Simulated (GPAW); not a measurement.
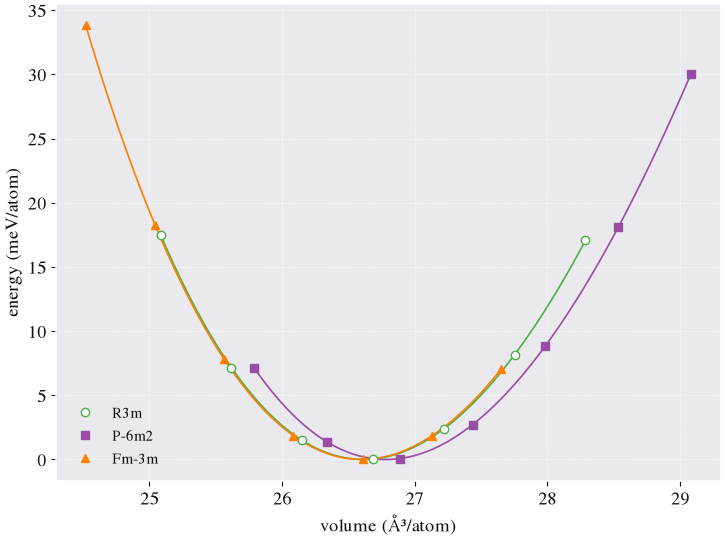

The plot gives the computed energy against volume, with one curve for each structure, for PbS. Each energy curve has its own zero, so the curves don't rank the structures.

Method: PAW DFT in plane waves, on a grid or in atomic orbitals, no spin polarisation; energies at scaled volumes of the given cell, shape and fractions fixed, counted from the fit's minimum, third-order Birch-Murnaghan fit (GPAW 26.7.0). Level: r2SCAN.

```csv
setting,value
occupations,Fermi–Dirac
smearing width,0.05 eV
potentials,GPAW PAW data sets (gpaw data 1.2.1)
wave cutoff,600 eV
```

Settings that differ: R3m: k mesh 6×6×6; P-6m2: k mesh 6×6×6; Fm-3m: k mesh 8×8×8.

Keep in mind: the fit and the printed pressures may not fully agree, or the minimum may lie near the end of the range; spin-orbit coupling left out, heavy elements; the atomic fractions, and in a volume scan the shape, are frozen while scaling, which makes layered, chain and framework solids too stiff.

Timing: 3 timed runs behind this (r2SCAN equation of state; inputs of 2 atoms) took 4 to 8.5 min of wall time each, on one thread of AMD EPYC 9R45 (Zen 5) or Arm Neoverse V2. The hosts were shared, so the times are rough.
